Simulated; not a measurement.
## Single-point calculation of YOF

The run: single-point calculation of YOF (R-3m, 12 atoms in the cell). Method and program: DFT, LDA, plane waves, PAW.

The structure derives from an entry of the Crystallography Open Database. The run did not end well.

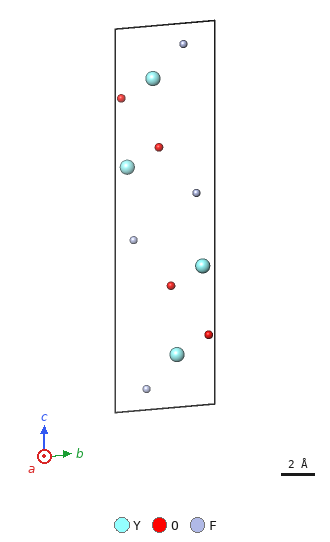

Figure 1. The input geometry (ball-and-stick view of the cell of the calculation, along the a axis).

## The input
```yaml
crystal:
  lattice:
    - [3.53146027, -6.11666862, 0.0]
    - [7.06292055, 0.0, 0.0]
    - [3.53146027, -2.03888954, 23.40007146]
  atoms:
    - { symbol: "Y", position: [0.8790985701, 0.8790985701, 0.3627042898] }
    - { symbol: "Y", position: [0.3790985701, 0.3790985701, 0.8627042898] }
    - { symbol: "Y", position: [0.6209014299, 0.6209014299, 0.1372957102] }
    - { symbol: "Y", position: [0.1209014299, 0.1209014299, 0.6372957102] }
    - { symbol: O, position: [0.939397347, 0.939397347, 0.1818079589] }
    - { symbol: O, position: [0.439397347, 0.439397347, 0.6818079589] }
    - { symbol: O, position: [0.560602653, 0.560602653, 0.3181920411] }
    - { symbol: O, position: [0.060602653, 0.060602653, 0.8181920411] }
    - { symbol: F, position: [0.8152064307, 0.8152064307, 0.5543807078] }
    - { symbol: F, position: [0.3152064307, 0.3152064307, 0.0543807078] }
    - { symbol: F, position: [0.6847935693, 0.6847935693, 0.9456192922] }
    - { symbol: F, position: [0.1847935693, 0.1847935693, 0.4456192922] }
basis:
  ecutwfc: 420
kpoints:
  mp_grid: { grid: [6, 6, 8] }
hamiltonian:
  xc: lda
scf:
  occupations: { method: gaussian, width: 0.05 }
  max_iter: 100
output:
  forces: true
  eigenvalues: true
  stress: true
```

Hardware: 2 threads of Arm Neoverse V2, 24 GiB of memory available, shared host.

Launch command:
```bash
dft run input.yaml --threads 2 --pin off --max-ram 5120MiB --backend cpu --events-out ev --progress --plain --runs-dir out
```

## What the program printed
```
Warning: crystal.symmetry: narrowed to the stabiliser of the k-point mesh — unitary ops 24 → 8; excluded 16 operations that carry a point of the 6×6×8 mesh (shift [0, 0, 0]) off the mesh (the run samples exactly the mesh kpoints.mp_grid names, as under crystal.symmetry.detect: false, and its converged state has the mesh's symmetry, not the crystal's; ε∞, the Born charges and the force constants of a linear response (`dielectric:` by the response, `phonons.method: dfpt`) are averaged over those of the crystal's operations that the state keeps within a tolerance, where `mesh_tensors`, `unaveraged_element` or `gamma_mean_max_change_ev_ang2` stands beside them; a row that `dielectric.field_direction` solves alone is averaged likewise, with nothing beside; a Γ-centred mesh of equal divisions is mapped onto itself by every operation and keeps the whole group, as does a half-shifted one under kpoints.further_shifts: images)
Engine: dft, aarch64-unknown-linux-gnu
Pseudopotentials: kind: paw
Pseudopotential: Y, paw, valence charge 11, recommended cutoff 420 eV (normal), Y.paw
Pseudopotential: O, paw, valence charge 6, recommended cutoff 420 eV (normal), O.paw
Pseudopotential: F, paw, valence charge 7, recommended cutoff 420 eV (normal), F.paw
Functional definition: SPW92
  exchange = slater_x
  correlation = pw_c
Crystal: 12 atoms, lattice volume = 1010.919 Å³
Basis set: ecut = 420 eV, 19753 PW (Γ)
Bands: 60, of which v1, the nominal top of the filled ones, is band 48 counted from 1 (47 counted from 0)
Symmetry: 8 space group operations
k-points: 89 of 288
Non-local potential: Y, projectors of the file, l = 0: 3, l = 1: 2, l = 2: 2, l = 3: 1
Non-local potential: O, projectors of the file, l = 0: 2, l = 1: 2, l = 2: 1
Non-local potential: F, projectors of the file, l = 0: 2, l = 1: 2, l = 2: 1
PAW form: soft (Blöchl's): semilocal exchange-correlation on the pseudo side does not see the compensation charge
PAW frozen core: Y, regenerated for the run's functional, and the local potential with it (the file was generated under x = pbe(κ = 0.804, μ = 0.2195149727645171), c = pbe(β = 0.06672455060314922))
PAW frozen core: O, regenerated for the run's functional, and the local potential with it (the file was generated under x = pbe(κ = 0.804, μ = 0.2195149727645171), c = pbe(β = 0.06672455060314922))
PAW frozen core: F, regenerated for the run's functional, and the local potential with it (the file was generated under x = pbe(κ = 0.804, μ = 0.2195149727645171), c = pbe(β = 0.06672455060314922))
PAW one-centre angular grid: Y, 590 points (default); XC on 64 Gauss nodes
PAW one-centre angular grid: O, 110 points (default); XC on 64 Gauss nodes
PAW one-centre angular grid: F, 110 points (default); XC on 64 Gauss nodes
Initial density: superposition of atomic densities (neutral atoms: chi_scale 0, normalization atom), corrected by the library's trained network
Initial wavefunctions: pseudopotential atomic-orbital guess
Functional: x = slater, c = lda
SCF iter   1: F=—  HF=-20332.636600 eV  |F-HF|=—  |Δ(HF+E_count)|=         —  Δρ=1.22e-2  dr2=3.15e0  ethr=1.77e-3  ⟨swp⟩=5.9  Hψ=19638  notcnv=0
preconditioner: auto → LDOS  [metal: Δε(μ)=0.022 eV  Ē_g=0.803 eV  σ=0.050 eV  W_gap=0.24  n_scr=102 (ndim 8)  ℏωp=8.1 eV  f_vac=0.463  D(μ)=3.55/eV (n_scr^D=4)  β→1.0]
SCF iter   2: F=—  HF=-20351.646068 eV  |F-HF|=—  |Δ(HF+E_count)|=    1.90e1  Δρ=2.63e-1  dr2=1.48e3  ethr=1.77e-3  ⟨swp⟩=7.3  Hψ=18281  notcnv=0  defer=288  recentre
SCF iter   3: F=—  HF=-20332.621908 eV  |F-HF|=—  |Δ(HF+E_count)|=    1.90e1  Δρ=9.83e-3  dr2=2.17e0  ethr=1.77e-3  ⟨swp⟩=7.0  Hψ=24858  notcnv=3  defer=12
SCF iter   4: F=—  HF=-20332.630454 eV  |F-HF|=—  |Δ(HF+E_count)|=   8.55e-3  Δρ=1.16e-2  dr2=2.83e0  ethr=1.77e-3  ⟨swp⟩=2.2  Hψ=7359  notcnv=0  defer=3
SCF iter   5: F=—  HF=-20332.596628 eV  |F-HF|=—  |Δ(HF+E_count)|=   3.38e-2  Δρ=6.91e-3  dr2=1.22e0  ethr=1.77e-3  ⟨swp⟩=1.8  Hψ=6328  notcnv=0  defer=4
SCF iter   6: F=—  HF=-20332.617091 eV  |F-HF|=—  |Δ(HF+E_count)|=   2.05e-2  Δρ=4.39e-3  dr2=6.18e-1  ethr=1.27e-3  ⟨swp⟩=3.6  Hψ=8792  notcnv=0  defer=10
SCF iter   7: F=—  HF=-20332.667200 eV  |F-HF|=—  |Δ(HF+E_count)|=   5.01e-2  Δρ=3.27e-3  dr2=1.79e-1  ethr=6.44e-4  ⟨swp⟩=5.6  Hψ=11285  notcnv=0  defer=39
SCF iter   8: F=—  HF=-20332.687842 eV  |F-HF|=—  |Δ(HF+E_count)|=   2.06e-2  Δρ=4.44e-3  dr2=4.07e-1  ethr=1.86e-4  ⟨swp⟩=5.0  Hψ=11396  notcnv=0  defer=46  recentre
```

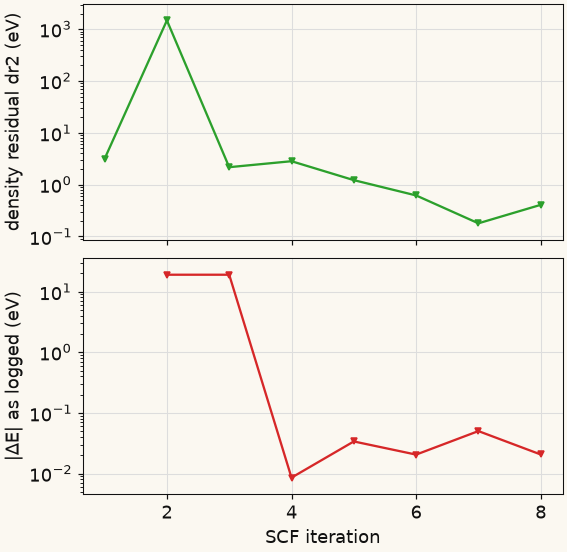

Figure 2. Convergence of the self-consistent field: density residual dr2 and size of the energy change against the SCF iteration. The run ended after 8 iterations.

## Outcome

| quantity | value |
| --- | --- |
| outcome | stopped at the time limit |
| space group (tolerance 0.01 Å) | R-3m (166) |
| wall time | 2.3 min (CPU time 4.7 min) |
| peak memory | 3.3 GiB |

## What went wrong

The input was spoiled on purpose: a lattice typed in bohr (`crystal.lattice`). Numbers in bohr are read as ångström, so the cell is 1.89 times too large and the atoms hardly bond. The run was cut off by its time limit, so the output is incomplete. Warnings of the run: the k-point mesh lowers the symmetry that the run can use.
